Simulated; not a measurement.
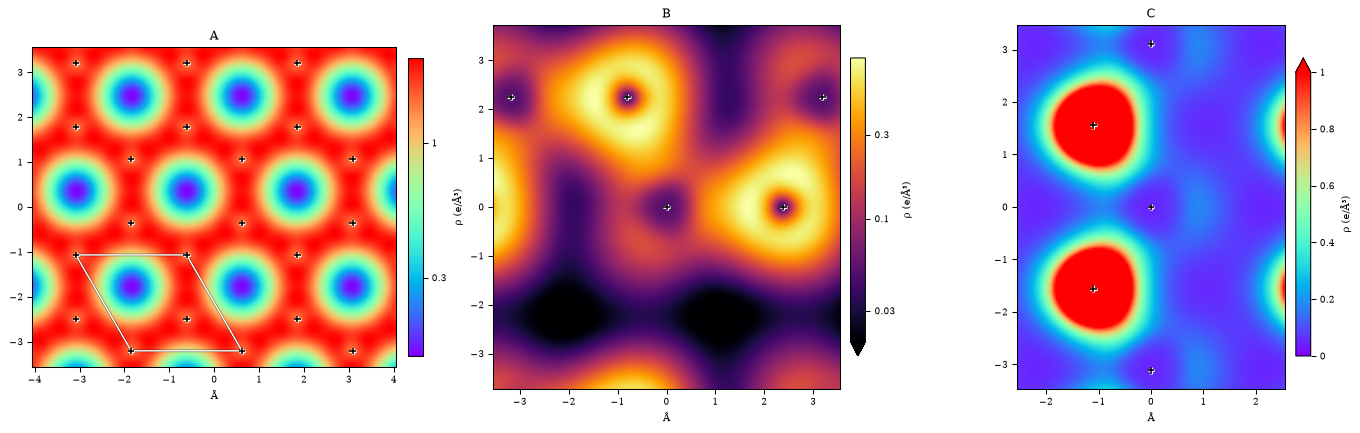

The valence charge density (pseudo) of 3 systems, each on a plane through atoms (crosses mark nuclei in the plane).

Level of theory: DFT PBE, scalar-relativistic, plane waves, PAW.

System 1: AlN, the (011) plane of the conventional cell. Space group F-43m; a structure from a database of computed crystals, not necessarily the ambient phase; PAW files of the earlier set (soft_1).

System 2: AlP, the (110) plane of the conventional cell. Space group P6₃mc; a structure from a database of computed crystals, not necessarily the ambient phase; PAW files of the earlier set (soft_1).

```xyz
4
Lattice="3.8874 0.0000 0.0000 -1.9437 3.3666 0.0000 0.0000 0.0000 6.3803" Properties=species:S:1:pos:R:3 pbc="T T T"
Al    0.0000    2.2444    0.0003
Al    1.9437    1.1222    3.1904
P     0.0000    2.2444    2.3924
P     1.9437    1.1222    5.5825
```

System 3: C, the (001) plane of the conventional cell. Space group R-3m; PAW files of the earlier set (soft_1).

```cif
data_structure
_symmetry_space_group_name_H-M 'P 1'
_symmetry_Int_Tables_number 1
_cell_length_a 2.4665
_cell_length_b 2.4665
_cell_length_c 60.1993
_cell_angle_alpha 90.000
_cell_angle_beta 90.000
_cell_angle_gamma 120.000
_cell_volume 317.17
loop_
_atom_site_label
_atom_site_type_symbol
_atom_site_fract_x
_atom_site_fract_y
_atom_site_fract_z
_atom_site_occupancy
C1 C 0.00000 0.00000 0.22466 1
C2 C 0.66667 0.33333 0.55800 1
C3 C 0.33333 0.66667 0.89133 1
C4 C 0.66667 0.33333 0.10867 1
C5 C 0.33333 0.66667 0.44200 1
C6 C 0.00000 0.00000 0.77534 1
C7 C 0.00000 0.00000 0.10867 1
C8 C 0.66667 0.33333 0.44200 1
C9 C 0.33333 0.66667 0.77534 1
C10 C 0.66667 0.33333 0.22466 1
C11 C 0.33333 0.66667 0.55800 1
C12 C 0.00000 0.00000 0.89133 1
C13 C 0.00000 0.00000 0.03620 1
C14 C 0.66667 0.33333 0.36954 1
C15 C 0.33333 0.66667 0.70287 1
C16 C 0.66667 0.33333 0.29713 1
C17 C 0.33333 0.66667 0.63046 1
C18 C 0.00000 0.00000 0.96380 1
C19 C 0.33333 0.66667 0.03620 1
C20 C 0.00000 0.00000 0.36954 1
C21 C 0.66667 0.33333 0.70287 1
C22 C 0.33333 0.66667 0.29713 1
C23 C 0.00000 0.00000 0.63046 1
C24 C 0.66667 0.33333 0.96380 1
```

> Match each panel to its system.

Panel A is system 3, C: the plane holds C. C–C (1.42 Å): the density is about 2 e/Å³ at the midpoint. Panel B is system 2, AlP: the plane holds Al and P. Al–P (2.38 Å): the density is about 0.51 e/Å³ at the midpoint. Panel C is system 1, AlN: the plane holds Al and N. Al–N (1.91 Å): the density is about 0.67 e/Å³ at the midpoint.

Wall times: PBE cell relaxation (2 runs, 2 to 4 atoms), 12 to 18 s each on 1 to 2 threads; PBE single point (8 atoms), 3.5 min on 2 threads. They ran on Arm Neoverse N1. Launch command of the longest: `dft run input.yaml --threads 2 --pin off --max-ram 4096MiB --backend cpu --events-out ev --progress --plain --runs-dir out`. The times give a sense of scale, and aren't a controlled comparison. The hosts were shared, and the program was a development build.
